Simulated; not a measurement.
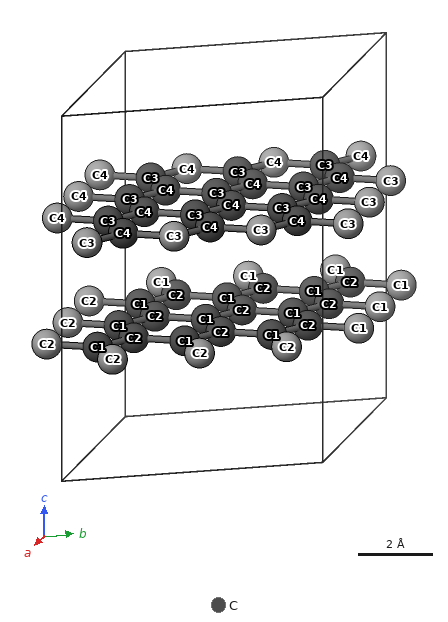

**Figure 1.** The input geometry of run A (ball-and-stick view of the 3 × 3 repeat of the cell, with the vacuum cut short, seen slightly off an axis; neighbours outside the cell are drawn fainter; atoms are numbered from 1 in the order of the input). An atom can appear more than once, as a periodic image.

## C: a failed or faulty run and its cure

System: C (slab, 4 atoms in the cell).
Method of run A: DFT, PBE, dispersion d3bj, plane waves, PAW, PAW set soft_1, Ueff = 40 eV on C p, no spin polarisation.

The structure derives from an entry of the Crystallography Open Database. Some settings of this run were made unusual or wrong on purpose. Text and figures count atoms from 1; the logs count them from 0 in places.

### Input file, run A
```yaml
crystal:
  lattice:
    - [2.4656524409, 0.0, 0.0]
    - [-1.2328262205, 2.1353176508, 0.0]
    - [0.0, 0.0, 17.5000663883]
  atoms:
    - { symbol: C, position: [0.6666666667, 0.3333333333, 0.2571437784] }
    - { symbol: C, position: [0.3333333333, 0.6666666667, 0.2571418816] }
    - { symbol: C, position: [1.1666666667, 0.3333333333, 0.4417164036] }
    - { symbol: C, position: [0.8333333333, 0.6666666667, 0.4417145068] }
basis:
  ecutwfc: 420
kpoints:
  mp_grid: { grid: [15, 15, 1] }
hamiltonian:
  xc: pbe
  pseudopotentials: { kind: paw, paw: { folder: soft_1 } }
  dispersion: d3bj
  hubbard: { sites: [{ species: C, l: p, u_eff: 40.0 }] }
scf:
  occupations: { method: gaussian, width: 0.1 }
  max_iter: 100
output:
  forces: true
  eigenvalues: true
efield:
  axis: 3
  dipole_correction: true
  ramp_width: 0.04
```

Command:
```bash
dft run input.yaml --threads 1 --pin off --max-ram 3072MiB --backend cpu --events-out ev --progress --plain --runs-dir out
```

Hardware: 1 thread of Arm Neoverse N1, 24 GiB of memory available, shared host.

### Output, shortened to warnings, some set-up lines, iterations and results (run A)
```
Warning: the atoms were moved onto the symmetric positions of the space group found under crystal.symmetry.tolerance 1.0e-5 (fractional; no operation is sought that the atoms, as they stand in a round, miss by more than twice it, and no atom is moved by as much as it), and the run uses the moved positions. Before a round's move an operation carried an atom to 3.32e-5 Å from where it should land, …
Basis set: ecut = 420 eV, 1745 PW (Γ), exchange–correlation on 36×36×240 points (8 copies of the dense FFT grid, shifted against one another)
Symmetry: 4 space group operations
k-points: 64 of 225
Initial density: superposition of atomic densities (neutral atoms: chi_scale 0, normalization atom)
[...]
SCF iter   1: F=—  HF=-875.190057 eV  |F-HF|=—  |Δ(HF+E_count)|=         —  Δρ=8.47e-2  dr2=6.63e0  ethr=3.10e-3  p=0.000 e·Å  D=3.24e-7 V/Å  ΔV_dip=-0.00 eV  …
SCF iter   2: F=—  HF=-883.651515 eV  |F-HF|=—  |Δ(HF+E_count)|=    8.46e0  Δρ=3.17e-2  dr2=7.53e-1  ethr=3.10e-3  p=-0.000 e·Å  D=-2.48e-5 V/Å  ΔV_dip=0.00 eV  …
SCF iter   3: F=—  HF=-884.158323 eV  |F-HF|=—  |Δ(HF+E_count)|=   5.07e-1  Δρ=5.92e-3  dr2=8.76e-2  ethr=3.10e-3  p=-0.001 e·Å  D=-2.76e-3 V/Å  ΔV_dip=0.05 eV  …
SCF iter   4: F=—  HF=-884.431714 eV  |F-HF|=—  |Δ(HF+E_count)|=   2.73e-1  Δρ=8.55e-3  dr2=3.70e-1  ethr=5.47e-4  p=0.007 e·Å  D=1.45e-2 V/Å  ΔV_dip=-0.25 eV  …
SCF iter   5: F=—  HF=-884.325058 eV  |F-HF|=—  |Δ(HF+E_count)|=   1.07e-1  Δρ=1.17e-3  dr2=2.68e-3  ethr=5.47e-4  p=-0.005 e·Å  D=-9.69e-3 V/Å  ΔV_dip=0.17 eV  …
SCF iter   6: F=—  HF=-884.334941 eV  |F-HF|=—  |Δ(HF+E_count)|=   9.88e-3  Δρ=1.69e-3  dr2=2.76e-2  ethr=1.67e-5  p=0.021 e·Å  D=4.19e-2 V/Å  ΔV_dip=-0.73 eV  …
SCF iter   7: F=—  HF=-884.327637 eV  |F-HF|=—  |Δ(HF+E_count)|=   7.30e-3  Δρ=2.32e-4  dr2=1.25e-4  ethr=1.67e-5  p=0.001 e·Å  D=1.49e-3 V/Å  ΔV_dip=-0.03 eV  …
SCF iter   8: F=—  HF=-884.327646 eV  |F-HF|=—  |Δ(HF+E_count)|=   9.18e-6  Δρ=4.91e-5  dr2=5.82e-6  ethr=7.80e-7  p=0.000 e·Å  D=7.61e-4 V/Å  ΔV_dip=-0.01 eV  …
SCF iter   9: F=—  HF=-884.327646 eV  |F-HF|=—  |Δ(HF+E_count)|=   2.82e-7  Δρ=9.03e-6  dr2=1.53e-7  ethr=3.64e-8  p=0.000 e·Å  D=1.41e-4 V/Å  ΔV_dip=-0.00 eV  …
SCF iter  10: F=-884.327646 eV  HF=-884.327646 eV  |F-HF|=5.24e-8  |Δ(HF+E_count)|=   2.41e-7  Δρ=2.41e-6  dr2=5.24e-8  ethr=6.25e-10  p=0.000 e·Å  D=6.38e-5 V/Å  …
SCF 1 converged in 10 iterations: F = -884.327646 eV  dr2 = 5.24e-8
SCF converged after 10 iterations
Free energy (F): -884.327646 eV
Harris-Foulkes:  -884.327646 eV  (|F-HF|=5.24e-8)
Internal energy: -884.327504 eV  (E = F + TS)
E sigma→0 (E₀):  -884.327575 eV
Entropy (-TS):   -0.000143 eV (-0.036 meV/atom)
Fermi energy:    0.239550 eV
Dipole field:    D = -0.000206 V/Å  (p = -0.000105 e·Å, saw-weighted, corrected)
Work function:   Φ+ = 4.0918 eV   Φ− = 4.0882 eV
Levels:          The Fermi level and band energies are counted from a zero that moves with the ramp; work functions are not
--- Per-component energies (eV) ---
  E_band       = -151.943160
  E_kinetic    = 354.674140
  E_local      = -6281.918489  (includes V_loc(G=0)·N_el)
  E_nonlocal   = 92.519315
  E_hartree    = 2975.807203
  E_xc         = -187.444690
  E_vxc        = -230.840562  (∫ρ·V_xc dr)
  E_hubbard    = 119.840414  (on-site DFT+U / exact-exchange correction)
  E_vhub       = -6.500326  (the Hubbard potential's part of the band-sum identity)
  E_paw        = -400.504213  (= ΣΔE_a)
  E_vpaw       = -31.491925  (= ΣTr[D̂ρ^β])
  E_aug_tail   = 0.000067  (compensation charges beyond the density's cutoff)
  E_efield     = 0.000000  (sawtooth field / dipole correction)
  E_vefield    = 0.000000  (∫n·V_field dr)
  E_ewald      = 2443.190896
  E_disp       = -0.492147  (pairwise vdW)
  E_smearing   = -0.000143  (= −TS)
  E_closure    = 0.000000  (closes the sum)
  Σ components = -884.327646   (vs F -884.327646, Δ=0.00e0)
--- Forces (eV/Å), atoms counted from 1 ---
  atom   1  C     -0.00000000     0.00352791    -0.03802040
  atom   2  C      0.00000000    -0.00352791    -0.03802040
  atom   3  C     -0.00000000     0.00341499     0.03804190
  atom   4  C      0.00000000    -0.00341499     0.03804190
  max |Σ_I F_I| component: 4.30e-5 eV/Å
Occupation matrices written to [file]
```

Q: What should be changed in this input?

A: This input holds a deliberate fault: an enormous or negative U (`hamiltonian.hubbard`). Such a U lies far outside the physical range. The program still converged; that alone doesn't make its numbers results for the intended system. Warnings of the run: the structure was made exactly symmetric.

A run of the same system that converges differs from this input as follows (lines with − go, lines with + come):
```diff
-  hubbard: { sites: [{ species: C, l: p, u_eff: 40.0 }] }
-  max_iter: 100
```

### Output, shortened to warnings, some set-up lines, iterations and results (run B)
```
Warning: the atoms were moved onto the symmetric positions of the space group found under crystal.symmetry.tolerance 1.0e-5 (fractional; no operation is sought that the atoms, as they stand in a round, miss by more than twice it, and no atom is moved by as much as it), and the run uses the moved positions. Before a round's move an operation carried an atom to 3.32e-5 Å from where it should land, …
Basis set: ecut = 420 eV, 1745 PW (Γ), exchange–correlation on 36×36×240 points (8 copies of the dense FFT grid, shifted against one another)
Symmetry: 4 space group operations
k-points: 64 of 225
Initial density: superposition of atomic densities (neutral atoms: chi_scale 0, normalization atom)
[...]
SCF iter   1: F=—  HF=-1006.424016 eV  |F-HF|=—  |Δ(HF+E_count)|=         —  Δρ=7.89e-2  dr2=5.11e0  ethr=3.10e-3  p=0.000 e·Å  D=3.24e-7 V/Å  ΔV_dip=-0.00 eV  …
SCF iter   2: F=—  HF=-1004.344912 eV  |F-HF|=—  |Δ(HF+E_count)|=    2.08e0  Δρ=2.86e-2  dr2=4.47e-1  ethr=3.10e-3  p=-0.000 e·Å  D=-2.84e-4 V/Å  ΔV_dip=0.00 eV  …
SCF iter   3: F=—  HF=-1004.212517 eV  |F-HF|=—  |Δ(HF+E_count)|=   1.32e-1  Δρ=5.55e-3  dr2=1.42e-2  ethr=2.80e-3  p=0.001 e·Å  D=1.34e-3 V/Å  ΔV_dip=-0.02 eV  …
SCF iter   4: F=—  HF=-1004.216955 eV  |F-HF|=—  |Δ(HF+E_count)|=   4.44e-3  Δρ=2.00e-3  dr2=1.68e-2  ethr=8.85e-5  p=-0.003 e·Å  D=-6.00e-3 V/Å  ΔV_dip=0.10 eV  …
SCF iter   5: F=—  HF=-1004.212741 eV  |F-HF|=—  |Δ(HF+E_count)|=   4.21e-3  Δρ=4.30e-4  dr2=1.79e-3  ethr=8.85e-5  p=0.004 e·Å  D=8.44e-3 V/Å  ΔV_dip=-0.15 eV  …
SCF iter   6: F=—  HF=-1004.212360 eV  |F-HF|=—  |Δ(HF+E_count)|=   3.81e-4  Δρ=1.48e-4  dr2=1.53e-5  ethr=1.12e-5  p=-0.000 e·Å  D=-1.88e-4 V/Å  ΔV_dip=0.00 eV  …
SCF iter   7: F=—  HF=-1004.212410 eV  |F-HF|=—  |Δ(HF+E_count)|=   5.01e-5  Δρ=7.04e-5  dr2=1.43e-6  ethr=9.53e-8  p=-0.000 e·Å  D=-5.62e-5 V/Å  ΔV_dip=0.00 eV  …
SCF iter   8: F=—  HF=-1004.212412 eV  |F-HF|=—  |Δ(HF+E_count)|=   2.35e-6  Δρ=1.17e-5  dr2=2.27e-7  ethr=8.92e-9  p=0.000 e·Å  D=3.33e-5 V/Å  ΔV_dip=-0.00 eV  …
SCF iter   9: F=-1004.212412 eV  HF=-1004.212412 eV  |F-HF|=3.84e-9  |Δ(HF+E_count)|=   7.50e-8  Δρ=2.45e-6  dr2=7.42e-9  ethr=6.25e-10  p=0.000 e·Å  D=1.87e-6 V/Å  …
SCF 1 converged in 9 iterations: F = -1004.212412 eV  dr2 = 7.42e-9
SCF converged after 9 iterations
Free energy (F): -1004.212412 eV
Harris-Foulkes:  -1004.212412 eV  (|F-HF|=3.84e-9)
Internal energy: -1004.212270 eV  (E = F + TS)
E sigma→0 (E₀):  -1004.212341 eV
Entropy (-TS):   -0.000142 eV (-0.036 meV/atom)
Fermi energy:    0.032395 eV
Dipole field:    D = -0.000039 V/Å  (p = -0.000020 e·Å, saw-weighted, corrected)
Work function:   Φ+ = 4.3015 eV   Φ− = 4.3008 eV
Levels:          The Fermi level and band energies are counted from a zero that moves with the ramp; work functions are not
--- Per-component energies (eV) ---
  E_band       = -145.491989
  E_kinetic    = 354.116415
  E_local      = -6282.411028  (includes V_loc(G=0)·N_el)
  E_nonlocal   = 93.754059
  E_hartree    = 2975.874821
  E_xc         = -187.852068
  E_vxc        = -231.337604  (∫ρ·V_xc dr)
  E_paw        = -400.393285  (= ΣΔE_a)
  E_vpaw       = -31.364071  (= ΣTr[D̂ρ^β])
  E_aug_tail   = 0.000066  (compensation charges beyond the density's cutoff)
  E_efield     = 0.000000  (sawtooth field / dipole correction)
  E_vefield    = 0.000000  (∫n·V_field dr)
  E_ewald      = 2443.190896
  E_disp       = -0.492147  (pairwise vdW)
  E_smearing   = -0.000142  (= −TS)
  E_closure    = 0.000000  (closes the sum)
  Σ components = -1004.212412   (vs F -1004.212412, Δ=0.00e0)
--- Forces (eV/Å), atoms counted from 1 ---
  atom   1  C     -0.00000000     0.00291390    -0.04131363
  atom   2  C      0.00000000    -0.00291390    -0.04131363
  atom   3  C     -0.00000000     0.00290800     0.04143892
  atom   4  C      0.00000000    -0.00290800     0.04143892
  max |Σ_I F_I| component: 2.51e-4 eV/Å
```

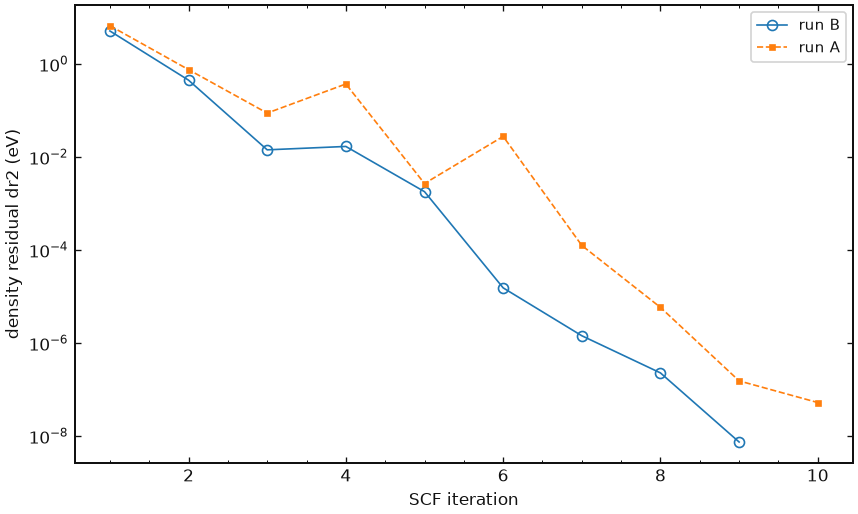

**Figure 2.** Convergence of the two runs: density residual dr2 against the SCF iteration. Run B takes 9 iterations in all, and run A takes 10.

### The two runs side by side

```csv
quantity,run A,run B
outcome,converged,converged
free energy per atom (eV),−221.0819,−251.0531
gap on the mesh (eV),0.28,0.28
work function (eV),–,4.30
largest force (eV/Å),0.038,0.042
SCF iterations,10,9
irreducible k-points,64,64
plane waves at Γ,1745,1745
wall time (shared host),20 s,14 s
```

The total energies belong to different models, so their difference says nothing on which is more stable or more accurate. The SCF takes 9 iterations against 10. On the same kind of shared host run B took about 0.7 times as long.

Notes on run B: Warnings of the run: the structure was made exactly symmetric.
